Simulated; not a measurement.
# Run report: TiSe2, single-point calculation

- system: TiSe2 (P-3m1, 3 atoms in the cell)
- method: DFT PBE+D3(BJ), scalar-relativistic, plane waves, PAW, no spin polarisation

The structure derives from an entry of the Crystallography Open Database. Figures and captions count atoms from 1; the log counts them from 0 in places.

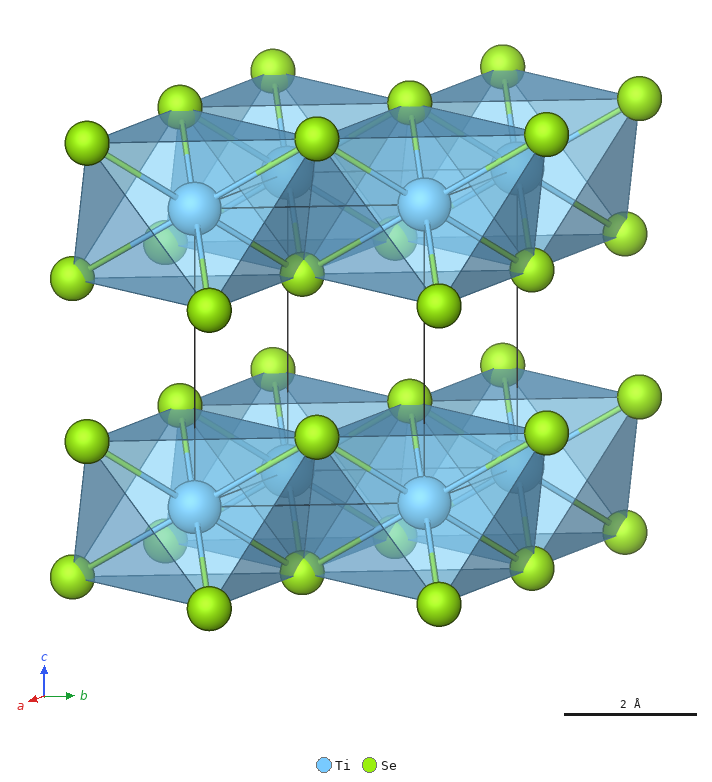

*The structure as given in the input (polyhedral view of the cell of the calculation, seen slightly off an axis; polyhedra are completed across the faces of the cell).*

## The input
```yaml
crystal:
  lattice:
    - [3.5156, 0.0, 0.0]
    - [-1.7578, 3.0445989095, 0.0]
    - [0.0, 0.0, 4.6048]
  atoms:
    - { symbol: Ti, position: [0.0, 0.0, 0.0] }
    - { symbol: Se, position: [0.3333333333, 0.6666666667, 0.2646433174] }
    - { symbol: Se, position: [0.6666666667, 0.3333333333, 0.7353566826] }
basis:
  ecutwfc: 520.0
kpoints:
  mp_grid: { grid: [15, 15, 8] }
hamiltonian:
  xc: pbe
  dispersion: d3bj
scf:
  occupations: { method: gaussian, width: 0.15 }
output:
  forces: true
  stress: true
  eigenvalues: true
```

Launched with:
```bash
dft run input.yaml --threads 2 --pin off --max-ram 4096MiB --backend cpu --events-out ev --progress --plain --runs-dir out
```

## What the program printed
```
Engine: dft, aarch64-unknown-linux-gnu
Pseudopotentials: kind: paw
Pseudopotential: Ti, paw, valence charge 12, recommended cutoff 420 eV (normal), Ti.paw
Pseudopotential: Se, paw, valence charge 16, recommended cutoff 420 eV (normal), Se.paw
Functional definition: PBE
  parameter kappa = 0.804
  parameter beta = 0.06672455060314922
  exchange = pbe_x(kappa = kappa, mu = beta*pi^2/3)
  correlation = pbe_c(beta = beta)
Crystal: 3 atoms, lattice volume = 49.288 Å³
Basis set: ecut = 520 eV, 1385 PW (Γ), exchange–correlation on 54×54×72 points (8 copies of the dense FFT grid, shifted against one another)
Bands: 27, of which v1, the nominal top of the filled ones, is band 22 counted from 1 (21 counted from 0)
Symmetry: 12 space group operations
Space group: P-3m1 (ITA 164), of the structure as read, at distance tolerance 3.7e-5 Å
k-points: 192 of 1800
Non-local potential: Ti, projectors of the file, l = 0: 3, l = 1: 2, l = 2: 3, l = 3: 1
Non-local potential: Se, projectors of the file, l = 0: 2, l = 1: 2, l = 2: 3, l = 3: 1
PAW form: soft (Blöchl's): semilocal exchange-correlation on the pseudo side does not see the compensation charge
PAW one-centre angular grid: Ti, 590 points (default); XC on 64 Gauss nodes
PAW one-centre angular grid: Se, 590 points (default); XC on 64 Gauss nodes
Initial density: superposition of atomic densities (neutral atoms: chi_scale 0, normalization atom), corrected by the library's trained network
Initial wavefunctions: pseudopotential atomic-orbital guess
Functional: x = pbe(κ = 0.804, μ = 0.2195149727645171), c = pbe(β = 0.06672455060314922)
SCF iter   1: F=—  HF=-13440.768914 eV  |F-HF|=—  |Δ(HF+E_count)|=         —  Δρ=1.01e-2  dr2=9.52e-2  ethr=1.77e-3  ⟨swp⟩=4.6  Hψ=18807  notcnv=0
preconditioner: auto → Kerker (q_TF=auto, 2.677 Å⁻¹)  [metal: Δε(μ)=0.012 eV  Ē_g=8.510 eV  σ=0.150 eV  W_gap=0.05  n_scr=20 (ndim 8)  ℏωp=21.2 eV  f_vac=0.002  D(μ)=1.00/eV (n_scr^D=2)]
SCF iter   2: F=—  HF=-13440.761056 eV  |F-HF|=—  |Δ(HF+E_count)|=   7.86e-3  Δρ=5.86e-3  dr2=3.52e-2  ethr=2.16e-4  ⟨swp⟩=1.0  Hψ=6720  notcnv=0
SCF iter   3: F=—  HF=-13440.756502 eV  |F-HF|=—  |Δ(HF+E_count)|=   4.55e-3  Δρ=8.19e-4  dr2=7.23e-4  ethr=8.01e-5  ⟨swp⟩=1.2  Hψ=5228  notcnv=0
SCF iter   4: F=—  HF=-13440.756383 eV  |F-HF|=—  |Δ(HF+E_count)|=   1.18e-4  Δρ=4.69e-4  dr2=1.07e-4  ethr=1.64e-6  ⟨swp⟩=2.0  Hψ=9211  notcnv=0
SCF iter   5: F=—  HF=-13440.756368 eV  |F-HF|=—  |Δ(HF+E_count)|=   1.48e-5  Δρ=1.09e-4  dr2=9.01e-6  ethr=2.44e-7  ⟨swp⟩=3.0  Hψ=9382  notcnv=0
SCF iter   6: F=—  HF=-13440.756355 eV  |F-HF|=—  |Δ(HF+E_count)|=   1.40e-5  Δρ=3.11e-5  dr2=5.61e-7  ethr=2.05e-8  ⟨swp⟩=2.0  Hψ=6350  notcnv=0
SCF iter   7: F=-13440.756355 eV  HF=-13440.756355 eV  |F-HF|=7.48e-9  |Δ(HF+E_count)|=   1.79e-7  Δρ=5.77e-6  dr2=1.46e-8  ethr=2.27e-10  ⟨swp⟩=5.2  Hψ=19872  notcnv=0
SCF 1 converged in 7 iterations: F = -13440.756355 eV  dr2 = 1.46e-8
  greatest PAW one-centre occupation: 1.000 electrons in one spin orbital (limit 2), on the Se atom at site 2 (counted from 0), in its partial waves of l = 2
```

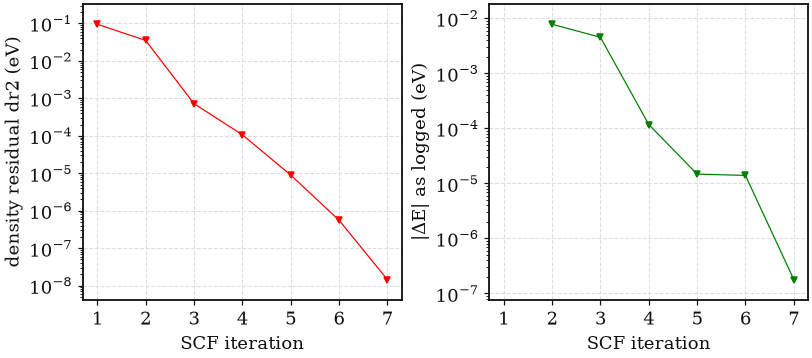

*Convergence of the self-consistent field: density residual dr2 and size of the energy change against the SCF iteration.*

The residual falls at every step.

```
SCF converged after 7 iterations
Free energy (F): -13440.756355 eV
Harris-Foulkes:  -13440.756355 eV  (|F-HF|=7.48e-9)
Internal energy: -13440.742595 eV  (E = F + TS)
E sigma→0 (E₀):  -13440.749475 eV
Entropy (-TS):   -0.013760 eV (-4.587 meV/atom)
Fermi energy:    14.819413 eV
--- Per-component energies (eV) ---
  E_band       = -725.308965
  E_kinetic    = 528.075858
  E_local      = -4869.608240  (includes V_loc(G=0)·N_el)
  E_nonlocal   = -1185.095954
  E_hartree    = 2430.184799
  E_xc         = -313.724002
  E_vxc        = -328.841046  (∫ρ·V_xc dr)
  E_paw        = -4868.974565  (= ΣΔE_a)
  E_vpaw       = 269.788067  (= ΣTr[D̂ρ^β])
  E_aug_tail   = -0.000358  (compensation charges beyond the density's cutoff)
  E_ewald      = -5159.899816
  E_disp       = -1.700317  (pairwise vdW)
  E_smearing   = -0.013760  (= −TS)
  E_closure    = 0.000000  (closes the sum)
  Σ components = -13440.756355   (vs F -13440.756355, Δ=0.00e0)
--- Forces (eV/Å), atoms counted from 1 ---
  atom   1  Ti    -0.00000000     0.00000000     0.00000000
  atom   2  Se     0.00000000     0.00000000     2.63868525
  atom   3  Se    -0.00000000    -0.00000000    -2.63868525
  max |Σ_I F_I| component: 4.63e-18 eV/Å
--- Stress (GPa, compression-positive) ---
       26.716550      -0.000000       0.000000
        0.000000      26.716550      -0.000000
        0.000000      -0.000000      49.111811
  P = ⅓ Tr σ = 34.1816 GPa (341.816 kbar)
--- Band table (eV; the first three rows and the last of 192) ---
  k-point 0: bands = ["-42.6177", "-33.1664", "-33.1664", "-33.1637", "-33.1608", "-33.1570", "-33.1570", "-33.1295", "-33.1295", "-33.1281", "-33.1281", "-18.9532", "-18.9532", "-18.9483", "-1.3263", "2.6407", "7.7169", "10.3913", "10.3913", "14.7542", "14.7542", "14.8060", "14.8060", "16.0804", "16.6302", "18.2624", "18.2624"]
  k-point 1: bands = ["-42.6177", "-33.1663", "-33.1663", "-33.1636", "-33.1609", "-33.1572", "-33.1572", "-33.1295", "-33.1295", "-33.1279", "-33.1279", "-18.9531", "-18.9531", "-18.9489", "-1.2307", "2.3439", "8.1152", "10.4305", "10.4305", "14.5320", "14.5320", "14.8474", "14.8474", "15.6391", "16.6026", "18.4633", "18.4633"]
  k-point 2: bands = ["-42.6177", "-33.1661", "-33.1661", "-33.1633", "-33.1611", "-33.1577", "-33.1577", "-33.1295", "-33.1295", "-33.1277", "-33.1277", "-18.9531", "-18.9531", "-18.9505", "-0.9475", "1.6597", "9.0999", "10.5318", "10.5318", "14.1927", "14.1927", "14.5806", "14.7707", "14.7707", "16.5291", "18.9676", "18.9676"]
  k-point 191: bands = ["-42.6071", "-33.1653", "-33.1653", "-33.1646", "-33.1579", "-33.1579", "-33.1554", "-33.1280", "-33.1272", "-33.1272", "-33.1257", "-19.0546", "-19.0546", "-18.9143", "1.4130", "1.4130", "8.3142", "8.3142", "10.1809", "10.3844", "13.0612", "13.0612", "15.3139", "16.0407", "16.0407", "19.5511", "19.5511"]
```

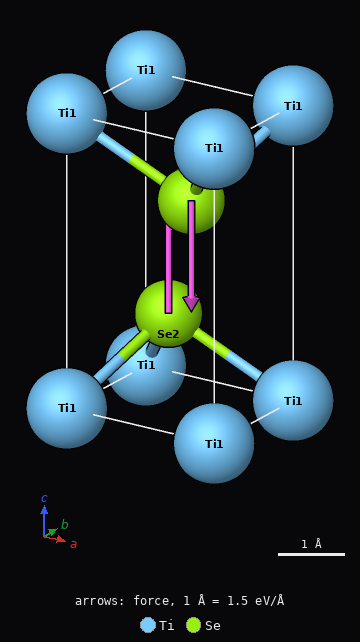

*Forces on the atoms as pink arrows (ball-and-stick view of the cell of the calculation, seen slightly off an axis; atoms are numbered from 1 in the order of the input).*

The largest act on Se2, Se3 (2.64 eV/Å). The geometry is not a stationary point of this energy.

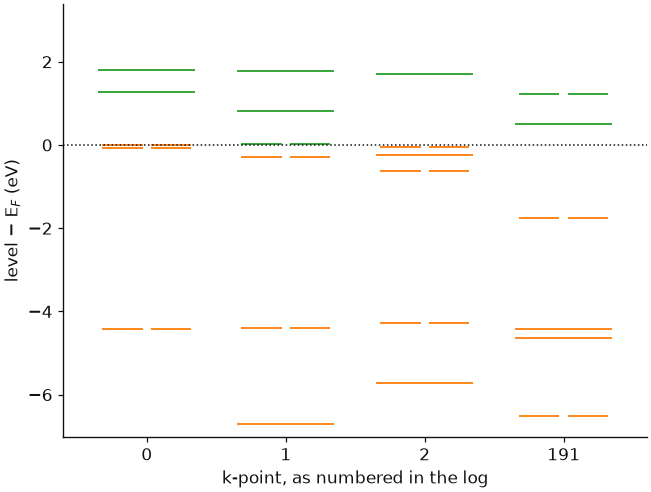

*Kohn–Sham levels near the Fermi level (dotted) at the few k-points that the log prints; levels within 0.02 eV of each other stand side by side.*

The system is metallic on the full mesh.

## Summary

- outcome: converged
- space group (tolerance 0.01 Å): P-3m1 (164)
- electrons treated: 44
- free energy: −13440.7564 eV
- Fermi energy: 14.819 eV
- gap on the k-point mesh: none (metallic)
- pressure: 34.18 GPa
- largest force (length of the vector): 2.639 eV/Å
- hardware: 2 threads of Arm Neoverse V2, 24 GiB of memory available, shared host
- wall time: 7.6 s (CPU time 15 s)
- peak memory: 0.53 GiB
